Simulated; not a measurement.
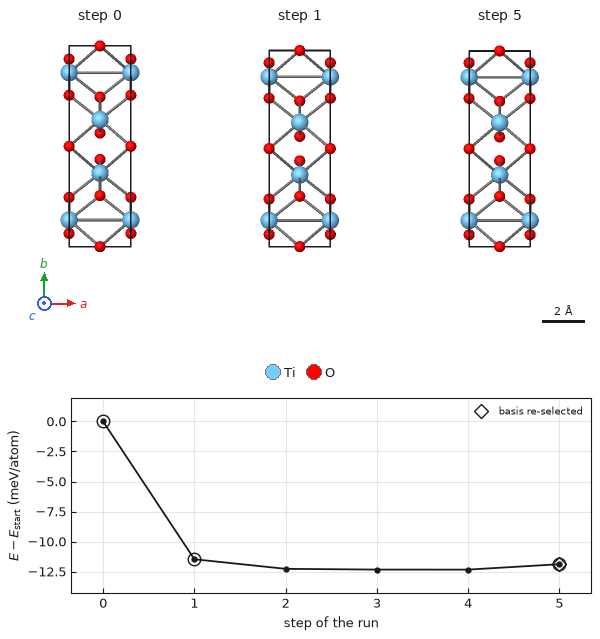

Frames of a relaxation of a crystal of TiO$_{2}$ (set up in Cmcm), marked on the history of the run. A ball-and-stick model of the conventional cell (2 times the calculation's cell), seen along the c axis. Lengths and directions refer to the drawn axes.

The run lets cell and atoms move.

Method: Kohn-Sham DFT of a periodic cell, r2SCAN with D3(BJ), built-in PAW.

Input file:
```yaml
crystal:
  lattice:
    - [1.474097, -4.79653, 0.0]
    - [1.474097, 4.79653, 0.0]
    - [0.0, 0.0, 10.235223]
  atoms:
    - { symbol: Ti, position: [0.866913, 0.133087, 0.583142] }
    - { symbol: Ti, position: [0.133087, 0.866913, 0.416858] }
    - { symbol: Ti, position: [0.866913, 0.133087, 0.916858] }
    - { symbol: Ti, position: [0.133087, 0.866913, 0.083142] }
    - { symbol: O, position: [0.5, 0.5, 0.5] }
    - { symbol: O, position: [0.5, 0.5, 0.0] }
    - { symbol: O, position: [0.934235, 0.065765, 0.75] }
    - { symbol: O, position: [0.065765, 0.934235, 0.25] }
    - { symbol: O, position: [0.7544, 0.2456, 0.102866] }
    - { symbol: O, position: [0.2456, 0.7544, 0.897134] }
    - { symbol: O, position: [0.2456, 0.7544, 0.602866] }
    - { symbol: O, position: [0.7544, 0.2456, 0.397134] }
hamiltonian:
  xc: r2scan
  pseudopotentials: { kind: paw }
  dispersion: d3bj
kpoints:
  mp_grid: { grid: [9, 9, 3] }
scf:
  occupations: { method: fermi_dirac, width: 0.05 }
output:
  forces: true
  stress: true
  eigenvalues: true
relax:
  f_tol: 0.01
  max_steps: 40
  cell: { stress_tol: 0.05 }
```

Launched with:
```bash
dft run input.yaml --threads 4 --pin off --max-ram 11264MiB --backend cpu --events-out ev --progress --plain --runs-dir out
```

Describe the path.

Answer. After 4 accepted moves (5 points after the start) the energy has fallen by 11.9 meV per atom. The largest force component goes from 0.32 to 0.0083 eV/Å. Pressure: −7.23 GPa at the start and 0.00 GPa at the end. The SCF was repeated once at an unchanged geometry on a basis and grid sized afresh for the cell, which shifted the energy by 0.4 meV per atom at most. The largest moves relative to the cell, 0.047 Å, are those of O atoms. By element the largest moves are O 0.047 Å, Ti 0.011 Å. The drawn cell changes as follows: a 2.948 → 2.914 Å (−1.2 %), b 9.593 → 9.351 Å (−2.5 %), c 10.235 → 10.081 Å (−1.5 %); the volume changes by −5.1 %. Some distances before and after: Ti–Ti 3.178 → 3.122 Å, Ti–Ti 3.069 → 3.019 Å, Ti–Ti 2.948 → 2.914 Å, O–Ti 2.189 → 2.155 Å. Among the angles between lasting bonds that change: Ti–O–Ti 138.6° → 135.7°. The space group stays Cmcm (No. 63). Energy changes below include the shifts from bases selected anew. From step 0 to 1: O atoms move most (0.03 Å), volume −4.2 %, energy −11.5 meV per atom. From step 1 to 5: O atoms move most (0.02 Å), volume −1.0 %, energy −0.4 meV per atom.

Run time: the r2SCAN+D3(BJ) cell relaxation behind this (12 atoms in its input) took 91 s of wall time on 4 threads of Arm Neoverse V1, with a peak memory of 1.2 GiB. The host was shared, and the program was a development build.
